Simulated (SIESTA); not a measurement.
**A series of single points on RuN**

System: RuN (F-43m, 2 atoms in the cell).
Method: Kohn-Sham DFT of a periodic cell, PBE, PseudoDojo 0.4 standard, converted to PSML, no spin polarisation (SIESTA 5.4.2).

The 7 runs differ only in the geometry, by an even scaling of the cell at fixed fractional positions. The structure derives from a Materials Project entry.

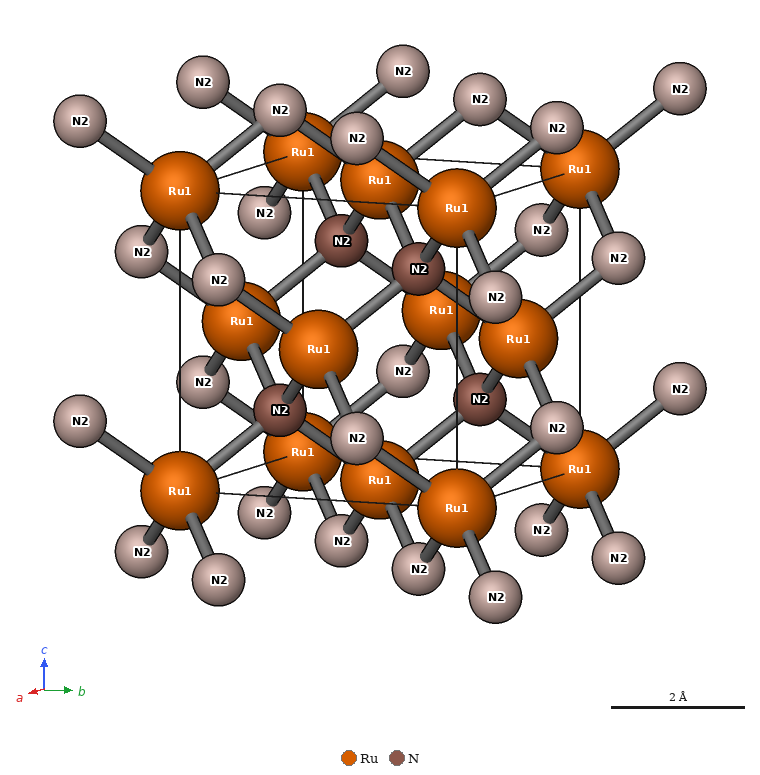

Figure 1. The structure of run 4 (ball-and-stick view of the cell 4 times as large as that of the calculation, set on its symmetry axes, seen slightly off an axis; neighbours outside the cell are drawn fainter; atoms are numbered from 1 in the order of the input).

**Input of run 4**
```
SystemName                      RuN
SystemLabel                     RuN
NumberOfSpecies                 2
NumberOfAtoms                   2
%block ChemicalSpeciesLabel
  1  44 Ru
  2   7 N
%endblock ChemicalSpeciesLabel
%include structure.fdf

%block kgrid.MonkhorstPack
   10   0   0  0.0
    0  10   0  0.0
    0   0  10  0.0
%endblock kgrid.MonkhorstPack
XC.Functional                   GGA
XC.Authors                      PBE
PAO.BasisSize                   DZP
PAO.EnergyShift                 0.002 Ry
Mesh.Cutoff                     800 Ry
OccupationFunction              FD
ElectronicTemperature           0.05 eV
MaxSCFIterations                120
SCF.MustConverge                false
SCF.Mixer.Method                Pulay
SCF.Mixer.Weight                0.25
SCF.Mixer.History               8
SCF.DM.Tolerance                5.0e-05
SCF.H.Tolerance                 1.0e-03 eV
WriteForces                     true
Charge.Mulliken                 end
Charge.Hirshfeld                end
Charge.Voronoi                  end
SaveRho                         true
SaveElectrostaticPotential      true
```

**File structure.fdf of run 4**
```
LatticeConstant                 1.0 Ang
%block LatticeVectors
     0.0000000000     2.2821370000     2.2821370000
     2.2821370000     0.0000000000     2.2821370000
     2.2821370000     2.2821370000     0.0000000000
%endblock LatticeVectors
AtomicCoordinatesFormat         Fractional
%block AtomicCoordinatesAndAtomicSpecies
     0.0000000000     0.0000000000     0.0000000000  1  Ru
     0.2500000000     0.2500000000     0.2500000000  2  N
%endblock AtomicCoordinatesAndAtomicSpecies
```

Command:
```bash
siesta RuN.fdf > RuN.out 2>&1
```

Run 5 has the same physical settings and fractional positions; its lattice vectors (Å) are:
```
   0.000000    2.297251    2.297251
   2.297251    0.000000    2.297251
   2.297251    2.297251    0.000000
```

**Results, with one run withheld**

```csv
run,volume per atom (Å³),"free energy per atom, from the lowest run given (meV)",pressure (GPa)
1,11.173,45.62,20.28
2,11.410,20.92,13.17
3,11.648,6.06,6.98
4,11.886,0.00,1.28
5,12.123,?,?
6,12.361,11.15,−8.29
7,12.599,26.46,−12.24
```

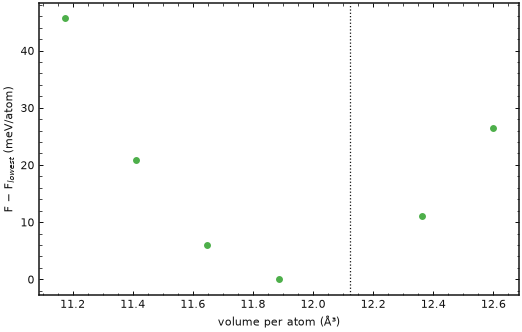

Figure 2. Free energy per atom of the runs given; the dotted line marks run 5.

Estimate the energy of run 5 from the others.

A cubic polynomial in V^(−2/3) (the Birch–Murnaghan form), fitted to the 6 runs given, misses them by at most 0.07 meV per atom. With x = V^(−2/3) − 0.19263 Å⁻², it reads F = 0.75392 + 1467.6 x + 6.0182e+05 x² + 1.1177e+06 x³ (meV per atom). At run 5 it gives 2.04 meV per atom, and the run itself gives 2.03. The slope of the fit gives a pressure −dF/dV of −3.80 GPa there, and the run prints −3.91 GPa. The two needn't agree exactly: the fit is approximate, and the printed stress carries an error of its own. The fit has its minimum at 11.942 Å³ per atom, where V d²F/dV² gives 261 GPa: the bulk modulus at this level, since symmetry fixes the shape and the positions.

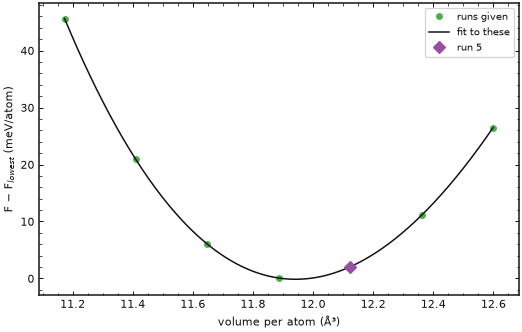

Figure 3. The fit and the withheld run.

**Some lines of the output (run 5)**
```
[...]
outcell: Cell volume (Ang**3)        :     24.2468
stepf: Fermi-Dirac step function
siesta: Etot    =     -3022.925370
siesta: FreeEng =     -3022.949165
        iscf     Eharris(eV)        E_KS(eV)     FreeEng(eV)     dDmax    Ef(eV) dHmax(eV)
siesta: E_KS(eV) =            -3031.7059
siesta: E_KS - E_eggbox =     -3031.7059
siesta: Etot    =     -3031.705929
siesta: FreeEng =     -3031.718225
siesta:         Fermi =      -4.800977
siesta: Cell volume =         24.246849 Ang**3
    Orbital volume contribution        =           2.052318 eV
```

Notes: Points of doubt noted for this run: mulliken charges of long orbitals. The cell holds an odd number of electrons but the run has no spin polarisation. With a small basis of atomic orbitals these values can differ much from converged plane-wave results.

Cost: 7 timed runs behind this (PBE single point; inputs of 2 atoms) took 56 to 66 s of wall time each (median 61 s), on one thread of Arm Neoverse V1. The hosts were shared with other jobs, which can slow a run.
